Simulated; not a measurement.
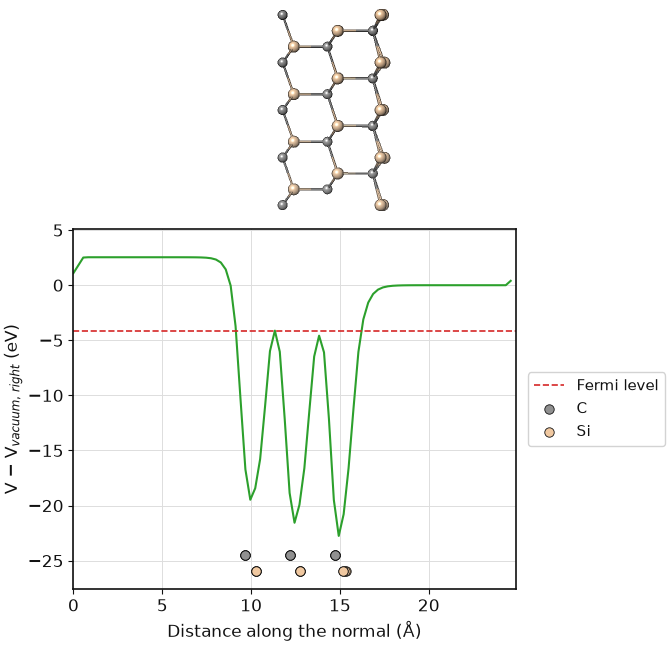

Plane-averaged electrostatic potential energy of an electron across the slab; circles at the bottom mark the heights of the atoms. The structure is drawn too.

System: a (111) slab cut from SiC (F-43m), ended by Si above and C below, 24 atoms in the cell, the slab at its places in the relaxed adsorbed structure.

```yaml
crystal:
  lattice:
    - [6.15000, 0.00000, 0.00000]
    - [-3.07500, 5.32606, 0.00000]
    - [0.00000, 0.00000, 24.88864]
  atoms:
    - { symbol: C, position: [0.50000, 0.00000, 0.32143] }
    - { symbol: C, position: [0.50000, 0.50000, 0.32143] }
    - { symbol: C, position: [0.00000, 0.00000, 0.32143] }
    - { symbol: C, position: [0.00000, 0.50000, 0.32143] }
    - { symbol: Si, position: [0.16667, 0.83333, 0.34665] }
    - { symbol: Si, position: [0.16667, 0.33333, 0.34665] }
    - { symbol: Si, position: [0.66667, 0.83333, 0.34665] }
    - { symbol: Si, position: [0.66667, 0.33333, 0.34665] }
    - { symbol: C, position: [0.66667, 0.83333, 0.42231] }
    - { symbol: C, position: [0.66667, 0.33333, 0.42231] }
    - { symbol: C, position: [0.16667, 0.83333, 0.42231] }
    - { symbol: C, position: [0.16667, 0.33333, 0.42231] }
    - { symbol: Si, position: [0.33289, 0.66619, 0.44590] }
    - { symbol: Si, position: [0.33288, 0.16670, 0.44591] }
    - { symbol: Si, position: [0.83483, 0.66741, 0.44543] }
    - { symbol: Si, position: [0.83439, 0.16719, 0.44547] }
    - { symbol: C, position: [0.83422, 0.66705, 0.52439] }
    - { symbol: C, position: [0.83080, 0.16537, 0.52471] }
    - { symbol: C, position: [0.33691, 0.66711, 0.52418] }
    - { symbol: C, position: [0.33685, 0.16966, 0.52420] }
    - { symbol: Si, position: [0.50432, 0.50214, 0.55049] }
    - { symbol: Si, position: [0.49719, 0.99853, 0.54743] }
    - { symbol: Si, position: [0.00077, 0.50014, 0.54189] }
    - { symbol: Si, position: [0.00071, 0.00052, 0.54194] }
```

Level of theory: DFT PBE+D3(BJ), scalar-relativistic, plane waves, PAW, no spin polarisation, 3×3×1 k mesh, 420 eV cutoff, Gaussian smearing of 0.05 eV.

Question: Read off the work function of each face.

Answer: The work function is 4.17 eV at the right face and 6.71 eV at the left.

Question: Do the two faces differ, and what does that say about the slab's dipole?

Answer: The vacuum level is 2.54 eV higher at the left than at the right, so the slab carries a dipole along its normal; the ramp in the vacuum, at or near the edge of the plot, is the dipole correction that keeps each side flat.

The atoms aren't at rest in this cell (largest force 3.2 eV/Å), so the relaxed material can differ.

Run time: the PBE+D3(BJ) single point behind this (24 atoms in its input) took 23 s of wall time on 2 threads of Intel Xeon Platinum 8375C (Ice Lake), with a peak memory of 1.1 GiB. The command was `dft run input.yaml --threads 2 --pin off --max-ram 6144MiB --backend cpu --events-out ev --progress --plain --runs-dir out`. The host was shared, and the program was a development build.
